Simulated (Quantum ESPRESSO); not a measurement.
# Relaxation of cell and atoms, with input and output: TaRu

The run: relaxation of cell and atoms of TaRu (P4/mmm, 2 atoms in the cell). Method and program: Kohn-Sham DFT of a periodic cell, PBEsol with D4, GBRV 1.5 PBEsol, no spin polarisation (Quantum ESPRESSO 7.5).

The structure derives from an entry of the Crystallography Open Database.

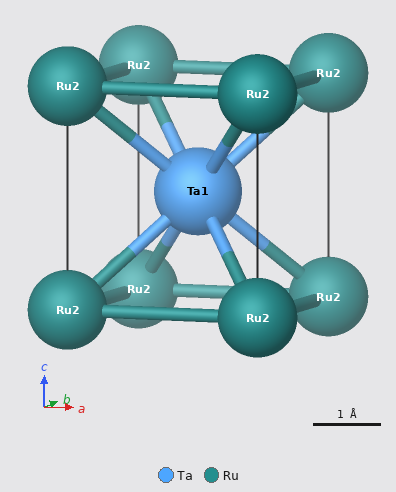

**Figure 1.** The structure as given in the input (ball-and-stick view of the cell of the calculation, seen slightly off an axis; atoms are numbered from 1 in the order of the input). An atom can appear more than once, as a periodic image.

Input file:
```python
import numpy as np
from ase.calculators.espresso import Espresso, EspressoProfile
from ase.io import read

atoms = read('TaRu.cif')

input_data = {
    'control': {'calculation': 'scf', 'prefix': 'pwscf', 'outdir': './tmp', 'tprnfor': True, 'tstress': True, 'disk_io': 'low'},
    'system': {'ecutwfc': 56.0, 'ecutrho': 448.0, 'nbnd': 22, 'occupations': 'smearing', 'smearing': 'fd', 'degauss': 0.00367493},
    'electrons': {'conv_thr': 4e-10, 'electron_maxstep': 120, 'mixing_beta': 0.5},
}
pseudopotentials = {'Ru': 'ru_pbesol_v1.2.uspp.F.UPF', 'Ta': 'ta_pbesol_v1.uspp.F.UPF'}
profile = EspressoProfile(command='mpirun -n 2 pw.x -nk 2', pseudo_dir='pseudo')
dft = Espresso(profile=profile, input_data=input_data, pseudopotentials=pseudopotentials, kpts=(9, 9, 8), koffset=(0, 0, 0))
from ase.calculators.mixing import SumCalculator
from dftd4.ase import DFTD4
d4 = DFTD4(method='pbesol')
atoms.calc = SumCalculator([dft, d4])

from ase.optimize import LBFGS
from ase.filters import FrechetCellFilter
done = LBFGS(FrechetCellFilter(atoms), trajectory='opt.traj').run(fmax=0.02, steps=30)
print('converged', done)
print('cell (A)', np.round(atoms.cell.cellpar(), 5))
print(f'energy {atoms.get_potential_energy():.8f} eV')
print('forces (eV/A)')
print(np.round(atoms.get_forces(), 6))
print('stress (eV/A^3, Voigt)')
print(np.round(atoms.get_stress(), 8))
print(f'Fermi level {dft.get_fermi_level():.4f} eV')
print(f'D4 part {d4.get_potential_energy(atoms):.8f} eV')
atoms.write('final.traj')
```

File TaRu.cif:
```
data_TaRu
_cell_length_a 3.05300000
_cell_length_b 3.05300000
_cell_length_c 3.38900000
_cell_angle_alpha 90.00000000
_cell_angle_beta 90.00000000
_cell_angle_gamma 90.00000000
_space_group_name_H-M_alt 'P1'
_space_group_name_Hall 'P 1'
_space_group_IT_number 1
loop_
_space_group_symop_operation_xyz
'x,y,z'
loop_
_atom_site_label
_atom_site_type_symbol
_atom_site_symmetry_multiplicity
_atom_site_Wyckoff_symbol
_atom_site_fract_x
_atom_site_fract_y
_atom_site_fract_z
_atom_site_occupancy
Ta1 Ta 1 a 0.5000000000 0.5000000000 0.5000000000 1
Ru1 Ru 1 a 0.0000000000 0.0000000000 0.0000000000 1
```

Command:
```bash
OMP_NUM_THREADS=1 python run.py
```

Log:
```
Step          Energy          fmax
LBFGS:    0    -4572.586054        0.777823
LBFGS:    1    -4572.603608        0.362982
LBFGS:    2    -4572.607968        0.047946
LBFGS:    3    -4572.608000        0.032961
LBFGS:    4    -4572.608064        0.021089
LBFGS:    5    -4572.608087        0.011973
converged True
cell (A) [ 3.01978  3.01978  3.3666  90.      90.      90.     ]
energy -4572.60808723 eV
forces (eV/A)
[[ 0.  0. -0.]
 [-0. -0.  0.]]
stress (eV/A^3, Voigt)
[ 0.00078     0.00078     0.00042071  0.          0.         -0.        ]
Fermi level 22.1151 eV
D4 part -0.49322486 eV
```

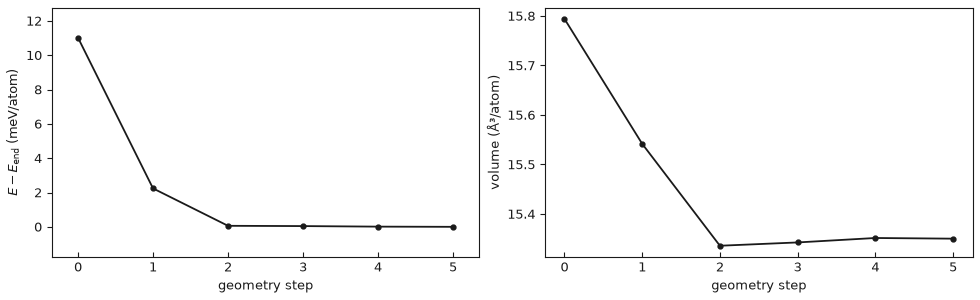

**Figure 2.** Progress of the relaxation, step by step (steps are counted from 0).

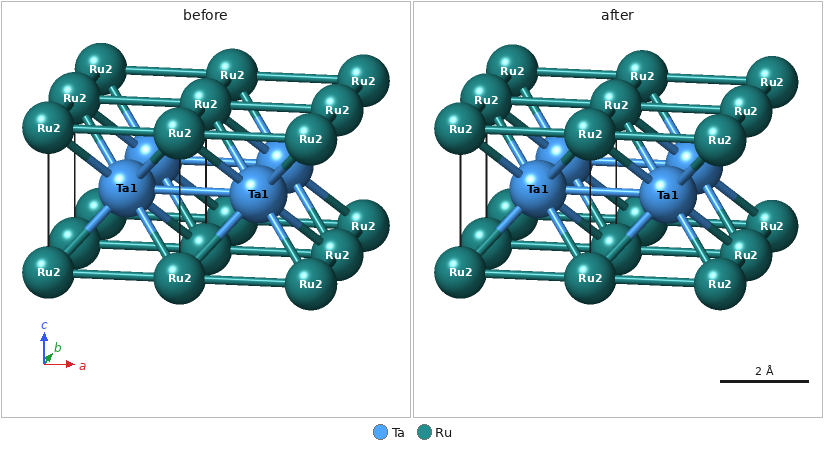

**Figure 3.** Before (left) and after (right) the relaxation, at one scale (ball-and-stick view of the cell of the calculation, repeated 2 × 2 × 1, seen slightly off an axis). The energy falls by 11.0 meV per atom in 5 geometry steps. All forces vanish by symmetry, so only the cell relaxes. The atoms keep their places relative to the cell (all moves are under 0.005 Å). The volume changes by −2.8 %, with a = b 3.053 → 3.020 Å (−1.1 %), c 3.389 → 3.367 Å (−0.7 %). Among the contacts that change: Ta1–Ta1 3.053 → 3.020 Å, Ru2–Ru2 3.053 → 3.020 Å, Ta1–Ru2 2.744 → 2.719 Å. The space group stays P4/mmm (No. 123). (Atoms are counted from 1 in the order of the input.)

Results in brief:

```tsv
quantity	value
outcome	converged
space group (tolerance 0.01 Å)	P4/mmm (123)
electrons treated	29
free energy	−4572.6085 eV
dispersion energy	−0.4932 eV
Fermi energy	22.115 eV
gap on the k-point mesh	none (metallic)
pressure	−0.11 GPa
final volume	30.70 Å³
largest force (length of the vector) at the end	under 0.001 eV/Å
final cell	a = 3.020 Å, b = 3.020 Å, c = 3.367 Å, α = 90.00°, β = 90.00°, γ = 90.00°
hardware	2 threads of Arm Neoverse V1, 24 GiB of memory available, shared host
wall time	2.7 min (CPU time 5.2 min)
peak memory	0.36 GiB
```

Remarks:

Further notes kept with the run: negative rho. Spin–orbit coupling is left out, which matters for Ta.
